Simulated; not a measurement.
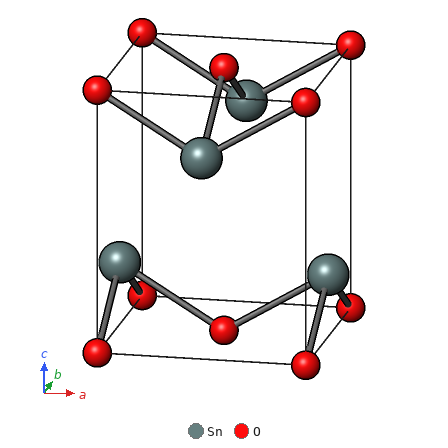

System: SnO, space group P4/nmm (No. 129). The picture shows the cell.

Input file:
```
crystal:
  lattice:
    - [3.81369522, 0.0, 0.0]
    - [0.0, 3.81369522, 0.0]
    - [0.0, 0.0, 4.8869133]
  atoms:
    - { symbol: Sn, position: [0.5, 0.0, 0.76462614] }
    - { symbol: Sn, position: [0.0, 0.5, 0.23537386] }
    - { symbol: O, position: [0.0, 0.0, 0.0] }
    - { symbol: O, position: [0.5, 0.5, 0.0] }
hamiltonian:
  xc: pbe
  pseudopotentials: { kind: paw }
kpoints:
  mp_grid: { grid: [5, 5, 5] }
scf:
  occupations: { method: fixed }
phonons:
  method: dfpt
  dielectric: true
  rigid_motions: translations
```

Command:
```bash
dft run input.yaml --threads 2 --pin off --max-ram 5632MiB --backend cpu --events-out ev --progress --plain --runs-dir out
```

Method: Born effective charges by linear response at the zone centre, in units of the proton charge, Cartesian axes of the given cell; plane-wave DFT, no spin polarisation. Level: PBE.

- k mesh: 5×5×5
- occupations: fixed
- potentials: built-in PAW
- wave cutoff: 420 eV
- density cutoff: 1680 eV
- program settings: xc grid level 2, xc grid task dfpt_response

Describe the result: the mean Born effective charge of each atom. The cases: Sn 1; Sn 2; O 1; O 2.

All are equal in size, 3.03 e, and the charges add up to 0.00 e. Sn 1, Sn 2, O 1 and O 2 are equally anisotropic; for Sn 1: its diagonal components run from 2.90 to 3.10 e.

| atom | mean Born effective charge (e) | Born charge xx (e) | Born charge zz (e) |
| --- | --- | --- | --- |
| Sn 1 | 3.03 | 3.099 | 2.899 |
| Sn 2 | 3.03 | 3.099 | 2.899 |
| O 1 | −3.03 | −3.099 | −2.899 |
| O 2 | −3.03 | −3.099 | −2.899 |

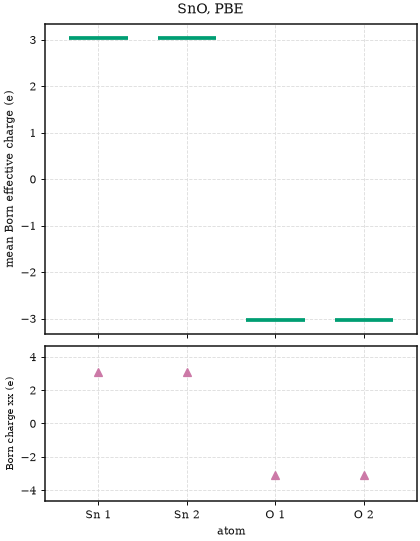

Caveats: spin-orbit coupling left out, heavy elements.
